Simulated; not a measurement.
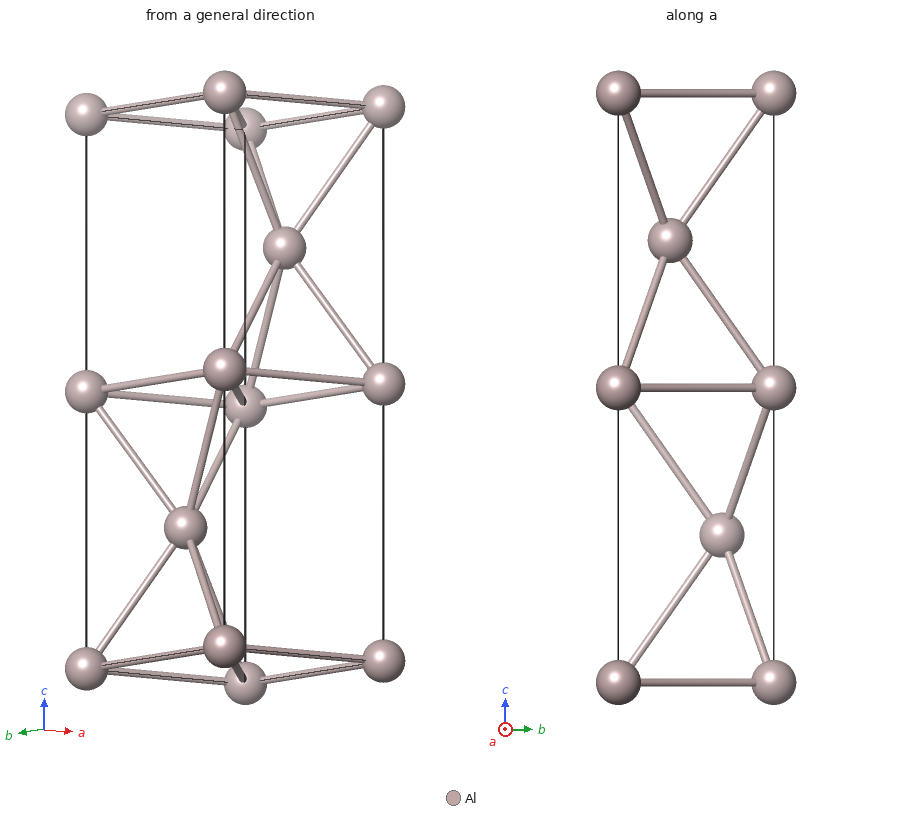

Drawn in the ball-and-stick manner and seen from a general direction and along the a axis. The conventional unit cell is drawn as a box.

The bonds drawn are Al–Al up to 2.95 Å (cut-off distances).

Question: What is the number of atoms per cell?

Answer: 4 (aluminium), counting shared atoms by their share.

Question: To which lattice type does it belong?

Answer: Primitive hexagonal.

Question: Which space group does it belong to?

Answer: P6_3/mmc (No. 194), with Al on 2a and Al on 2c.

Question: Which textbook structure type do you recognise?

Answer: Double hexagonal close-packed (α-La type).

Its origin is a structure listed in the Materials Project. Earlier steps of the study may have refined or changed the cell and positions. It went into a calculation with the program.

Run time: the run behind this (4 atoms in its input, 2 SCF iterations) took 5.3 s (wall time) on one thread of Intel Xeon Platinum 8259CL (Skylake/Cascade Lake), with a peak memory of 0.46 GiB. The host was shared, and the program was a development build.
